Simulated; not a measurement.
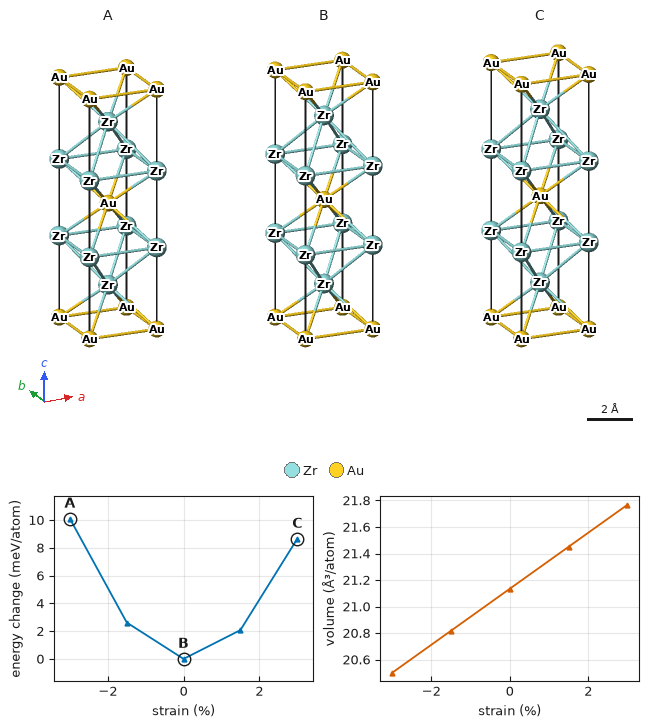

Members of a series of calculations on solid Zr₂Au (set up in I4/mmm), marked on the first curve. The picture is a ball-and-stick view of the cell of the calculation, seen from a free direction.

Computed with DFT r2SCAN, scalar-relativistic, plane waves, PAW. Settings: plane-wave cutoff 500 eV; k-point mesh 12 × 12 × 4; occupations gaussian; smearing width 0.1 eV; no spin polarisation.

Describe the series.

Strain along c alone, the other axes held, atoms relaxed. A (strain −3.0 %): energy change 10.1 meV/atom, volume 20.50 Å³ per atom. B (strain 0.0 %): energy change 0.0 meV/atom, volume 21.13 Å³ per atom. C (strain 3.0 %): energy change 8.6 meV/atom, volume 21.77 Å³ per atom. The rest compares A with C. The volume changes by +6.2 %, with a = b unchanged at 3.297 Å, c 11.316 → 12.016 Å (+6.2 %). Near-neighbour distances before and after: Zr–Zr 3.098 → 3.181 Å, Au–Zr 2.950 → 3.021 Å.

Cost: 5 of the runs behind this (inputs of 6 atoms) needed 64 s to 2.4 min of wall time each (median 83 s), on one thread of Arm Neoverse V1 or Intel Xeon 6975P-C (Granite Rapids). The hosts were shared with other jobs. The program was a development build.
